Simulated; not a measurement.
## Run report: SrSnO₃, single-point calculation

SrSnO₃ (Pm-3m, 5 atoms in the cell), computed with DFT LDA, scalar-relativistic, plane waves, PAW, no spin polarisation.

The structure derives from an entry of the Crystallography Open Database.

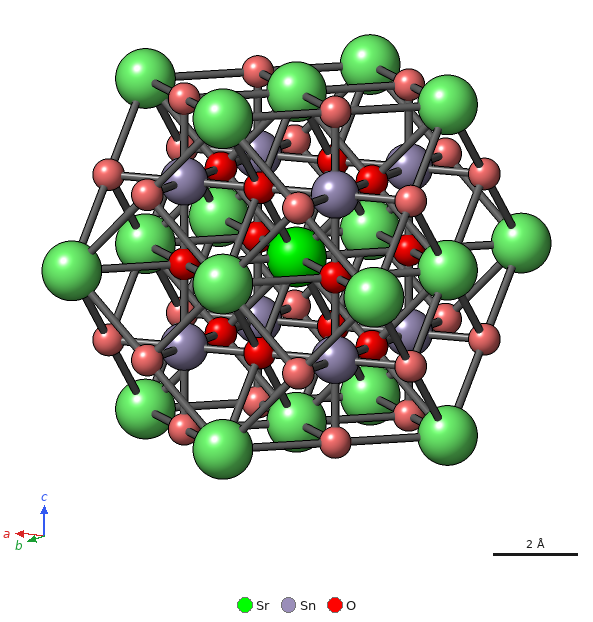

Figure 1. The structure as given in the input (ball-and-stick view of the cell of the calculation, seen at an oblique angle; neighbours outside the cell are drawn fainter).

Input file
```yaml
crystal:
  lattice:
    - [4.0254, 0.0, 0.0]
    - [0.0, 4.0254, 0.0]
    - [0.0, 0.0, 4.0254]
  atoms:
    - { symbol: Sr, position: [0.5, 0.5, 0.5] }
    - { symbol: Sn, position: [0.0, 0.0, 0.0] }
    - { symbol: O, position: [0.5, 0.0, 0.0] }
    - { symbol: O, position: [0.0, 0.5, 0.0] }
    - { symbol: O, position: [0.0, 0.0, 0.5] }
basis:
  ecutwfc: 420
kpoints:
  mp_grid: { grid: [8, 8, 8] }
hamiltonian:
  xc: lda
scf:
  occupations: { method: gaussian, width: 0.05 }
output:
  forces: true
  stress: true
  eigenvalues: true
  write_density: true
  write_potential: true
  elf: true
  volumetric_format: npy
```

Command:
```bash
dft run input.yaml --threads 1 --pin off --max-ram 1228MiB --backend cpu --events-out ev --progress --plain --runs-dir out
```

The program's output
```
Engine: dft, x86_64-unknown-linux-gnu
Pseudopotentials: kind: paw
Pseudopotential: Sr, paw, valence charge 10, recommended cutoff 420 eV (normal), Sr.paw
Pseudopotential: Sn, paw, valence charge 14, recommended cutoff 420 eV (normal), Sn.paw
Pseudopotential: O, paw, valence charge 6, recommended cutoff 420 eV (normal), O.paw
Functional definition: SPW92
  exchange = slater_x
  correlation = pw_c
Crystal: 5 atoms, lattice volume = 65.227 Å³
Basis set: ecut = 420 eV, 1309 PW (Γ)
Bands: 26, of which v1, the nominal top of the filled ones, is band 21 counted from 1 (20 counted from 0)
Symmetry: 48 space group operations
Space group: Pm-3m (ITA 221), of the structure as read, at distance tolerance 4.0e-5 Å
k-points: 35 of 512
Non-local potential: Sr, projectors of the file, l = 0: 3, l = 1: 2, l = 2: 2
Non-local potential: Sn, projectors of the file, l = 0: 2, l = 1: 2, l = 2: 2, l = 3: 2
Non-local potential: O, projectors of the file, l = 0: 2, l = 1: 2, l = 2: 1
PAW form: soft (Blöchl's): semilocal exchange-correlation on the pseudo side does not see the compensation charge
PAW frozen core: Sr, regenerated for the run's functional, and the local potential with it (the file was generated under x = pbe(κ = 0.804, μ = 0.2195149727645171), c = pbe(β = 0.06672455060314922))
PAW frozen core: Sn, regenerated for the run's functional, and the local potential with it (the file was generated under x = pbe(κ = 0.804, μ = 0.2195149727645171), c = pbe(β = 0.06672455060314922))
PAW frozen core: O, regenerated for the run's functional, and the local potential with it (the file was generated under x = pbe(κ = 0.804, μ = 0.2195149727645171), c = pbe(β = 0.06672455060314922))
PAW one-centre angular grid: Sr, 110 points (default); XC on 64 Gauss nodes
PAW one-centre angular grid: Sn, 590 points (default); XC on 64 Gauss nodes
PAW one-centre angular grid: O, 110 points (default); XC on 64 Gauss nodes
Initial density: superposition of atomic densities (neutral atoms: chi_scale 0, normalization atom), corrected by the library's trained network
Initial wavefunctions: pseudopotential atomic-orbital guess
Functional: x = slater, c = lda
SCF iter   1: F=—  HF=-10993.608509 eV  |F-HF|=—  |Δ(HF+E_count)|=         —  Δρ=1.70e-2  dr2=1.59e-1  ethr=1.77e-3  ⟨swp⟩=7.1  Hψ=5094  notcnv=0
preconditioner: auto → Resta (q_TF=auto, 2.535 Å⁻¹)  ε∞=3.7  [insulator: Δε(μ)=1.446 eV  Ē_g=17.649 eV  σ=0.050 eV  W_gap=1.00  n_scr=18 (ndim 8)  ℏωp=29.1 eV  f_vac=0.001  D(μ)=0.00/eV (n_scr^D=0)  ε∞_Penn≈3.7]
SCF iter   2: F=—  HF=-10993.562468 eV  |F-HF|=—  |Δ(HF+E_count)|=   4.60e-2  Δρ=4.51e-3  dr2=4.61e-3  ethr=3.80e-4  ⟨swp⟩=2.1  Hψ=1597  notcnv=0  defer=31
SCF iter   3: F=—  HF=-10993.560914 eV  |F-HF|=—  |Δ(HF+E_count)|=   1.55e-3  Δρ=2.02e-3  dr2=1.42e-3  ethr=1.10e-5  ⟨swp⟩=2.4  Hψ=1515  notcnv=0  defer=32
SCF iter   4: F=—  HF=-10993.560449 eV  |F-HF|=—  |Δ(HF+E_count)|=   4.65e-4  Δρ=3.17e-4  dr2=3.07e-5  ethr=3.39e-6  ⟨swp⟩=2.5  Hψ=1539  notcnv=0  defer=32
SCF iter   5: F=—  HF=-10993.560445 eV  |F-HF|=—  |Δ(HF+E_count)|=   4.37e-6  Δρ=4.98e-5  dr2=1.30e-6  ethr=7.31e-8  ⟨swp⟩=2.0  Hψ=1565  notcnv=0  defer=32
SCF iter   6: F=-10993.560445 eV  HF=-10993.560445 eV  |F-HF|=9.14e-9  |Δ(HF+E_count)|=   2.80e-7  Δρ=7.36e-6  dr2=2.86e-8  ethr=2.38e-10  ⟨swp⟩=15.8  Hψ=7709  notcnv=0
SCF 1 converged in 6 iterations: F = -10993.560445 eV  dr2 = 2.86e-8
  greatest PAW one-centre occupation: 0.998 electrons in one spin orbital (limit 2), on the Sn atom at site 1 (counted from 0), in its partial waves of l = 2
SCF converged after 6 iterations
Free energy (F): -10993.560445 eV
Harris-Foulkes:  -10993.560445 eV  (|F-HF|=9.14e-9)
Internal energy: -10993.560445 eV  (E = F + TS)
E sigma→0 (E₀):  -10993.560445 eV
Fermi energy:    10.350371 eV
--- Per-component energies (eV) ---
  E_band       = -93.395140
  E_kinetic    = 963.406013
  E_local      = -2355.378758  (includes V_loc(G=0)·N_el)
  E_nonlocal   = 331.602936
  E_hartree    = 1018.103796
  E_xc         = -767.333421
  E_vxc        = -540.222012  (∫ρ·V_xc dr)
  E_paw        = -7046.538522  (= ΣΔE_a)
  E_vpaw       = -529.017733  (= ΣTr[D̂ρ^β])
  E_aug_tail   = 0.007428  (compensation charges beyond the density's cutoff)
  E_ewald      = -3138.439715
  E_core_change = 1.009798  (= ΣΔE_core)
  E_smearing   = -0.000000  (= −TS)
  E_closure    = -0.000000  (closes the sum)
  Σ components = -10993.560445   (vs F -10993.560445, Δ=0.00e0)
--- Forces (eV/Å), atoms counted from 1 ---
  atom   1  Sr     0.00000000    -0.00000000     0.00000000
  atom   2  Sn     0.00000000     0.00000000     0.00000000
  atom   3  O     -0.00000000    -0.00000000     0.00000000
  atom   4  O      0.00000000     0.00000000     0.00000000
  atom   5  O      0.00000000     0.00000000     0.00000000
  max |Σ_I F_I| component: 8.78e-29 eV/Å
--- Stress (GPa, compression-positive) ---
       -0.853663       0.000000      -0.000000
        0.000000      -0.853663       0.000000
       -0.000000      -0.000000      -0.853663
  P = ⅓ Tr σ = -0.8537 GPa (-8.537 kbar)
--- Band table (eV; the first three rows and the last of 35) ---
  k-point 0: bands = ["-23.1949", "-11.0317", "-11.0317", "-9.9716", "-9.9716", "-9.9716", "-8.5324", "-5.2199", "-5.2199", "-5.2199", "-4.7714", "-4.7714", "4.3944", "4.3944", "4.3944", "8.4026", "8.4026", "8.4026", "8.6751", "8.6751", "8.6751", "11.1614", "14.6622", "14.6622", "15.4190", "16.7517"]
  k-point 1: bands = ["-23.1926", "-11.0309", "-10.9820", "-9.9758", "-9.9758", "-9.9714", "-8.4987", "-5.3928", "-5.2109", "-5.2109", "-4.7995", "-4.7671", "4.4136", "4.4136", "4.4647", "8.2798", "8.2977", "8.3512", "8.3512", "8.6355", "8.6355", "11.7503", "14.8901", "14.9188", "15.7403", "16.7975"]
  k-point 2: bands = ["-23.1869", "-11.0290", "-10.8619", "-9.9861", "-9.9861", "-9.9711", "-8.3683", "-5.9118", "-5.1891", "-5.1891", "-4.8025", "-4.7569", "4.4571", "4.4571", "4.6505", "7.6204", "8.0088", "8.2500", "8.2500", "8.5259", "8.5259", "13.0317", "15.4712", "15.5357", "16.6427", "16.9147"]
  k-point 34: bands = ["-23.1523", "-10.3212", "-10.3212", "-10.0325", "-10.0325", "-10.0325", "-6.9485", "-6.9485", "-6.9485", "-5.3781", "-5.3781", "-5.3781", "0.1903", "6.9992", "6.9992", "6.9992", "8.9330", "8.9330", "9.5377", "9.5377", "9.5377", "15.0931", "15.0931", "15.0931", "18.3782", "18.7678"]
```

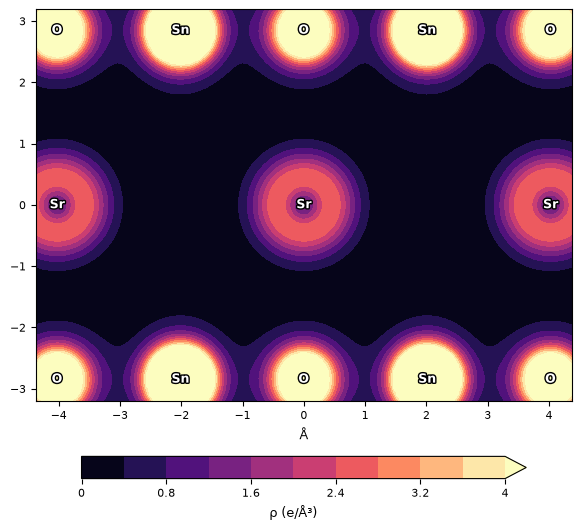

Figure 2. Valence electron density on the (11̄0) plane of the conventional cell. The plane passes through Sr, Sn and O nuclei. Sn–O (2.01 Å): ρ at the midpoint is about 0.72 e/Å³. Sr–O (2.85 Å): ρ at the midpoint is about 0.13 e/Å³. Away from the nuclei the density in this plane falls to 0.03 e/Å³ at its lowest. In a PAW calculation such maps are meaningful between the atoms, not at the nuclei.

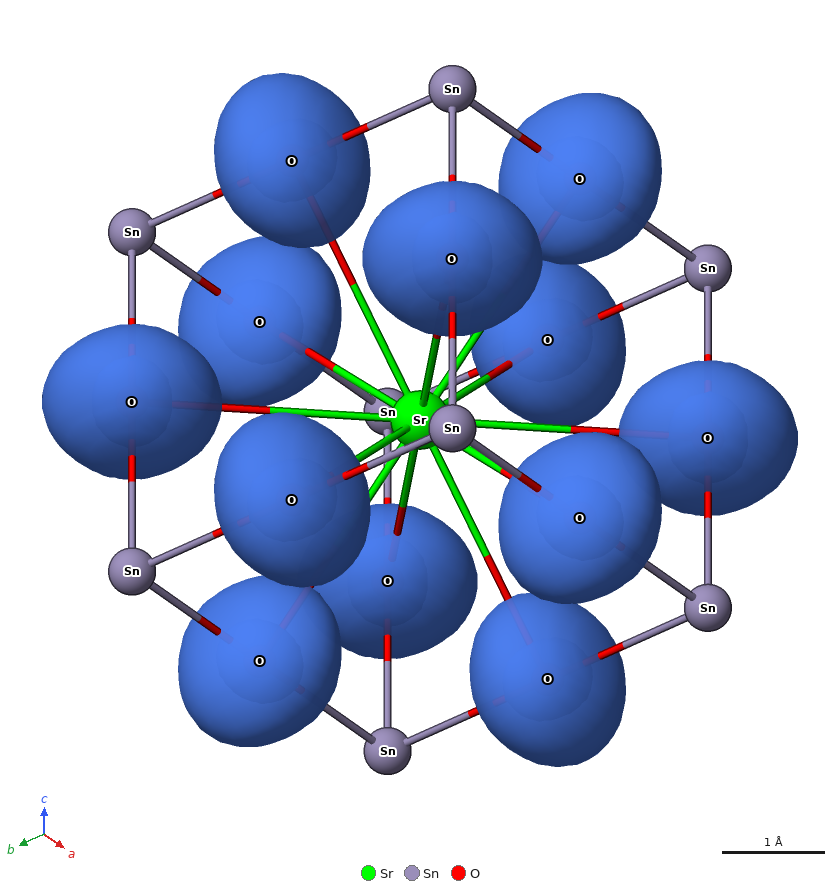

Figure 3. Isosurface of the electron localisation function at 0.75 (blue), seen at an oblique angle. Core shells and regions of very low density are left out. Sticks mark near contacts. The outline is the cell set on symmetry axes. Values along the shortest contacts: Sn–O (2.01 Å): the ELF is about 0.25 at the midpoint. Sr–O (2.85 Å): the ELF is about 0.05 at the midpoint, which marks a largely ionic contact.

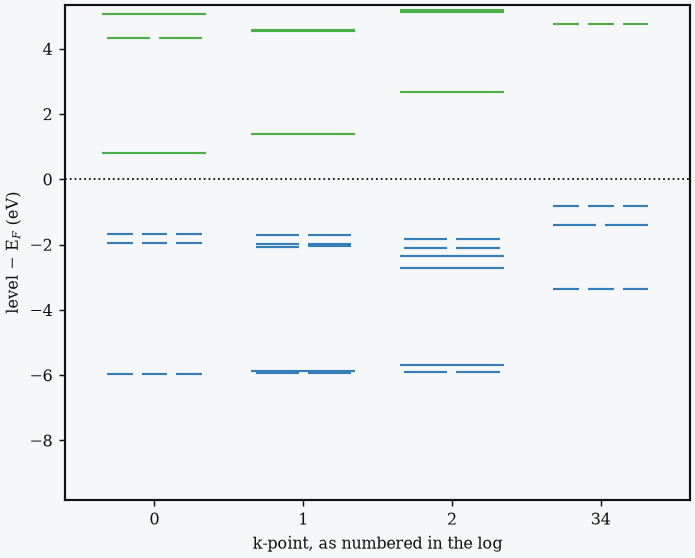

Figure 4. Kohn–Sham levels near the Fermi level (dotted) at the few k-points that the log prints; levels within 0.02 eV of each other stand side by side. Among these points the highest filled and lowest empty levels are 1.62 eV apart, which is the gap on the mesh.

Summary

- outcome: converged
- space group (tolerance 0.01 Å): Pm-3m (221)
- electrons treated: 42
- free energy: −10993.5604 eV
- Fermi energy: 10.350 eV
- gap on the k-point mesh: 1.62 eV
- pressure: −0.85 GPa
- largest force (length of the vector): under 0.001 eV/Å
- hardware: 1 thread of an x86-64 CPU, shared host
- wall time: 3.1 s
- peak memory: 0.46 GiB
